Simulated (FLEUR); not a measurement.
**Rh: 5 runs along one coordinate**

System: Rh (1 atom in the cell).
Method: Kohn-Sham DFT of a periodic cell, LDA, all-electron, no spin polarisation (FLEUR MaX-R8.1 (later development tree)).

The 5 runs differ only in the geometry, by an even scaling of the cell at fixed fractional positions. The structure derives from an entry of the Crystallography Open Database.

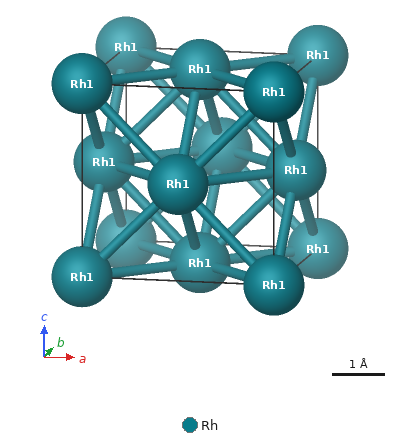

Figure 1. The structure of run 3 (ball-and-stick view of the cell 4 times as large as that of the calculation, set on its symmetry axes, seen slightly off an axis; atoms are numbered from 1 in the order of the input).

### Input of run 3
```
<?xml version="1.0" encoding="UTF-8" standalone="no"?>
<fleurInput fleurInputVersion="0.39">
   <comment>
      Rh                                                                                                  
   </comment>
   <calculationSetup>
      <cutoffs Kmax="4.26" Gmax="13.2" GmaxXC="13.2" numbands="0"/>
      <scfLoop itmax="60" minDistance="0.00001" maxIterBroyd="15" imix="Anderson" alpha="0.05" precondParam="0.0" spinf="2.0" sdNocoIR="T"/>
      <coreElectrons ctail="T" frcor="F" kcrel="0" coretail_lmax="0"/>
      <xcFunctional name="vwn" relativisticCorrections="F"/>
      <magnetism jspins="1"/>
      <soc l_soc="F" theta="0.0" phi="0.0" spav="F"/>
      <expertModes spex="0" secvar="F"/>
      <geometryOptimization l_f="F" forcealpha="1.0" forcemix="BFGS" epsdisp="0.00001" epsforce="0.00001"/>
      <ldaU l_linMix="F" mixParam="0.05" spinf="1.0"/>
   </calculationSetup>
   <cell>
      <bzIntegration valenceElectrons="17.0" mode="hist" fermiSmearingEnergy="0.00183747">
         <kPointListSelection listName="default-1"/>
         <!-- k-points included here -->
         <xi:include xmlns:xi="http://www.w3.org/2001/XInclude" href="kpts.xml"> </xi:include>
      </bzIntegration>
      <!-- symmetry operations included here -->
      <xi:include xmlns:xi="http://www.w3.org/2001/XInclude" href="sym.xml"> </xi:include>
      <bulkLattice scale="1.0000000000">
         <bravaisMatrix>
            <row-1>    0.0000000000000000     3.5864167255721098     3.5864167255721098</row-1>
            <row-2>    3.5864167255721098     0.0000000000000000     3.5864167255721098</row-2>
            <row-3>    3.5864167255721098     3.5864167255721098     0.0000000000000000</row-3>
         </bravaisMatrix>
      </bulkLattice>
   </cell>
   <atomSpecies>
      <species name="Rhodium (Rh)" element="Rh" atomicNumber="45">
         <mtSphere radius="2.3" gridPoints="777" logIncrement="0.016"/>
         <atomicCutoffs lmax="9" lnonsphr="9"/>
         <electronConfig flipSpins="F">
            <coreConfig>(1s1/2) (2s1/2) (2p1/2) (2p3/2) (3s1/2) (3p1/2) (3p3/2) (3d3/2) (3d5/2)</coreConfig>
            <valenceConfig>(4s1/2) (4p1/2) (4p3/2) (5s1/2) (4d3/2) (4d5/2)</valenceConfig>
            <stateOccupation state="(5s1/2)" spinUp="0.500000" spinDown="0.500000"/>
            <stateOccupation state="(4d3/2)" spinUp="1.600000" spinDown="1.600000"/>
            <stateOccupation state="(4d5/2)" spinUp="2.400000" spinDown="2.400000"/>
         </electronConfig>
         <energyParameters s="5" p="5" d="4" f="4"/>
         <lo type="SCLO" l="0" n="4" eDeriv="0"/>
         <lo type="SCLO" l="1" n="4" eDeriv="0"/>
         <lo type="SCLO" l="1" n="4" eDeriv="1"/>
         <lo type="SCLO" l="2" n="4" eDeriv="2"/>
         <lo type="SCLO" l="3" n="4" eDeriv="2"/>
      </species>
   </atomSpecies>
   <atomGroups>
      <atomGroup species="Rhodium (Rh)">
         <relPos label="                   1">.0000000000 .0000000000 .0000000000</relPos>
         <force calculate="T" relaxXYZ="TTT"/>
      </atomGroup>
   </atomGroups>
   <output dos="F" band="F" slice="F">
      <checks vchk="F" cdinf="F"/>
      <bandDOS minEnergy="-.5*Htr" maxEnergy="0.5*Htr" sigma="0.015" storeEVData="T"/>
      <vacuumDOS vacdos="F" integ="F" star="F" nstars="0" locx1="0.0" locy1="0.0" locx2="0.0" locy2="0.0" nstm="0" tworkf="0.0"/>
      <unfoldingBand unfoldBand="F" supercellX="1" supercellY="1" supercellZ="1"/>
      <plotting iplot="0" polar="F">
         <plot TwoD="T" vec1="  1.0  0.0  0.0" vec2="  0.0  1.0  0.0" vec3="  0.0  0.0  1.0" zero="  0.0  0.0  0.0" file="plot"/>
      </plotting>
      <chargeDensitySlicing numkpt="0" minEigenval="0.0" maxEigenval="0.0" nnne="0" pallst="F"/>
      <specialOutput eonly="F"/>
      <moessbauerParams electricFieldGradient="T" isomerShift="T" coreHyperfine="T" valenceHyperfine="T"/>
      <magneticCircularDichroism mcd="F" energyLo="-10.0" energyUp="0.0"/>
   </output>
  <!-- We include the file relax.xml here to enable relaxations (see documentation) -->
  <xi:include xmlns:xi="http://www.w3.org/2001/XInclude" href="relax.xml"> <xi:fallback/> </xi:include>
</fleurInput>
```

Command:
```bash
inpgen -f crystal.txt -profile fastHighL; fleur_MPI
```

Run 2 has the same physical settings and fractional positions; its lattice vectors (Å) are:
```
   0.000000    1.872200    1.872200
   1.872200    0.000000    1.872200
   1.872200    1.872200    0.000000
```

### Results, with one run withheld

```tsv
run	volume per atom (Å³)	free energy per atom, from the lowest run given (meV)
1	12.851	0.00
2	13.125	?
3	13.671	4.54
4	14.218	55.66
5	14.492	92.24
```

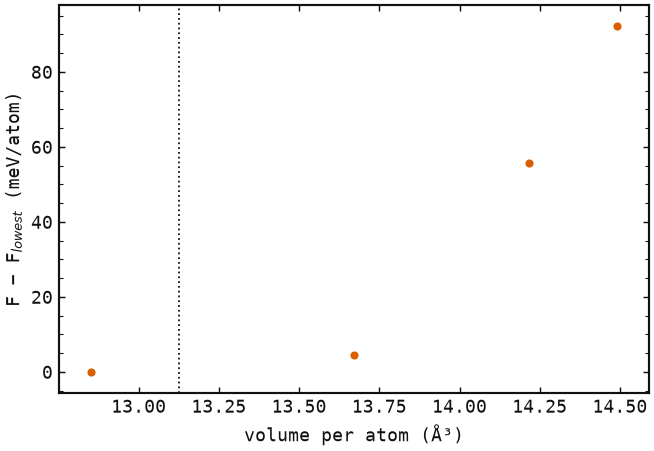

Figure 2. Free energy per atom of the runs given; the dotted line marks run 2.

Estimate the energy of run 2 from the others.

A quadratic polynomial in V^(−2/3) (the Birch–Murnaghan form), fitted to the 4 runs given, misses them by at most 0.27 meV per atom. With x = V^(−2/3) − 0.17395 Å⁻², it reads F = 12.366 − 8905.5 x + 8.9159e+05 x² (meV per atom). At run 2 it gives −9.33 meV per atom, and the run itself gives −9.72. The fit has its minimum at 13.211 Å³ per atom, where V d²F/dV² gives 308 GPa: the bulk modulus at this level, since symmetry fixes the shape and the positions.

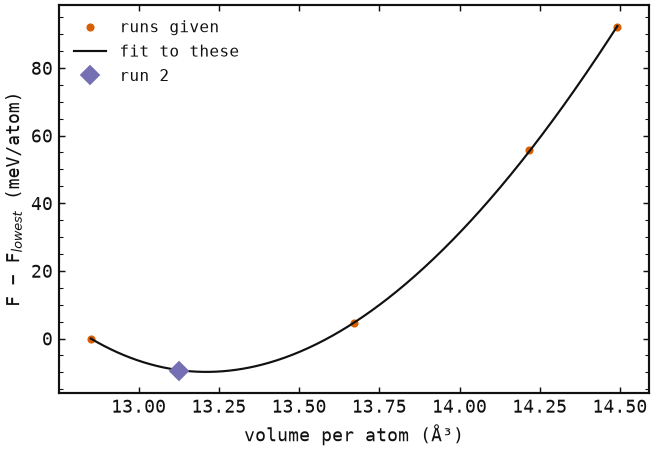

Figure 3. The fit and the withheld run.

### Output (run 2)
```
Welcome to FLEUR        (www.flapw.de)
      MaX-Release 8.1          (www.max-centre.eu)

 ========== k-point set info ==========
 Selected k-point list: default-1
 k-point list type: mesh
 12 x 12 x 12
 Number of k points: 72

 ------------Calculation Setup---------------------------
 Number of MPI-tasks      :            1
 Number of PE/node        :            1
 Number of OMP-threads    :            1
 Most efficient MPI parallelization for:
           1           2           3           4           6           8           9          12          18          24          36          72
 Additional eigenvalue parallelization possible
 Number of basis functions:          160
 Approximate size of matrices (H+S) per k-point:         0.000 GB
 --------------------------------------------------------

 Iteration:     1   Distance:      19.01438257 me/bohr^3

 Iteration:     2   Distance:      16.71833316 me/bohr^3

 Iteration:     3   Distance:       5.94558648 me/bohr^3

 Iteration:     4   Distance:       3.92230592 me/bohr^3

 Iteration:     5   Distance:       1.45090718 me/bohr^3

 Iteration:     6   Distance:       0.29694742 me/bohr^3

 Iteration:     7   Distance:       0.07079776 me/bohr^3

 Iteration:     8   Distance:       0.00424420 me/bohr^3

 Iteration:     9   Distance:       0.00300590 me/bohr^3

 Iteration:    10   Distance:       0.00036992 me/bohr^3

 Iteration:    11   Distance:       0.00010098 me/bohr^3

 Iteration:    12   Distance:       0.00001560 me/bohr^3

 Iteration:    13   Distance:       0.00000225 me/bohr^3

 ********************************************************************
 Run finished successfully
 Stop message:
   all done
 ********************************************************************
```

Cost: 5 timed runs behind this (LDA equation of state) needed 10 to 14 s of wall time each (median 12 s), on one thread of Intel Xeon Platinum 8375C (Ice Lake). The hosts were shared with other jobs, which can slow a run.
